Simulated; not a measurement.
Consider Te2Pt.

Input file:

```
crystal:
  lattice:
    - [4.0520213429, 0.0, 0.0]
    - [-2.0260106715, 3.5091534196, 0.0]
    - [0.0, 0.0, 5.0939376502]
  atoms:
    - { symbol: Te, position: [0.3333333333, 0.6666666667, 0.2671490264] }
    - { symbol: Te, position: [0.6666666667, 0.3333333333, 0.7328509736] }
    - { symbol: Pt, position: [0.0, 0.0, 0.0] }
basis:
  ecutwfc: 420
kpoints:
  mp_grid: { grid: [12, 12, 8] }
  band_path:
    path:
      - [[0.0, 0.0, 0.0], [0.5, 0.0, 0.0], [0.33333333, 0.33333333, 0.0], [0.0, 0.0, 0.0], [0.0, 0.0, 0.5], [0.5, 0.0, 0.5], [0.33333333, 0.33333333, 0.5], [0.0, 0.0, 0.5]]
      - [[0.5, 0.0, 0.5], [0.5, 0.0, 0.0]]
      - [[0.33333333, 0.33333333, 0.5], [0.33333333, 0.33333333, 0.0]]
    npoints: 14
hamiltonian:
  xc: pbe
  dispersion: d3bj
scf:
  occupations: { method: gaussian, width: 0.1 }
  n_extra_bands: 7
output:
  forces: true
  stress: true
  eigenvalues: true
  populations: true
  dos: { projected: true, de: 0.02, nscf_kmesh: { grid: [18, 18, 12] } }
  bader: true
  write_density: true
  write_potential: true
  elf: true
  volumetric_format: npy
```

Launched as:

```sh
dft run input.yaml --threads 2 --pin off --max-ram 5120MiB --backend cpu --events-out ev --progress --plain --runs-dir out
```

Below, planes, directions and counts refer to the conventional cell (a = 4.05 Å, b = 4.05 Å, c = 5.09 Å, α = 90.00°, β = 90.00°, γ = 120.00°).

Space group P-3m1.

Theory: DFT PBE+D3(BJ), scalar-relativistic, plane waves, PAW.

### What will maps of the valence pseudo-density and electron localisation function show?

Te–Pt (2.71 Å): the density is about 0.48 e/Å³ at the midpoint; the ELF is about 0.50 at the midpoint.
Bader's partition of the density gives Te +0.24 and Pt −0.48 e.

### What Bader charges does the calculation give?

Electrons move from Te towards Pt. Bader charges: Te +0.24 and Pt −0.48 e.

### Does the calculation give a band gap?

It has no gap at the Fermi level in this calculation; for some compounds with open d or f shells that is a failure of the functional, or of the magnetic order tried, and not a property.

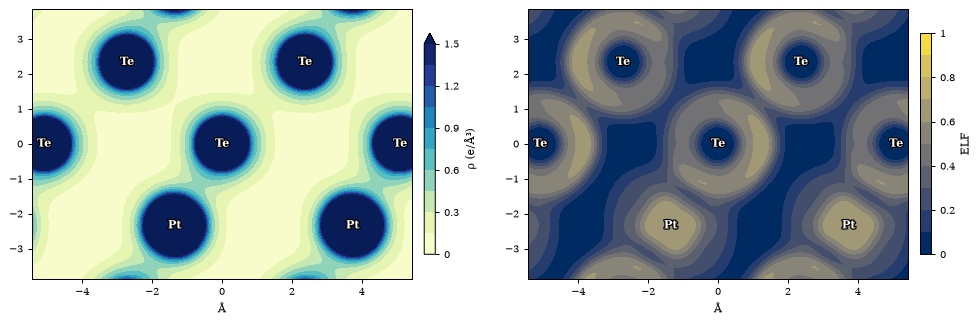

Computed valence pseudo-density and electron localisation function on the (110) plane of the conventional cell, in this order. 

In a PAW calculation such maps are meaningful between the atoms, not at the nuclei.
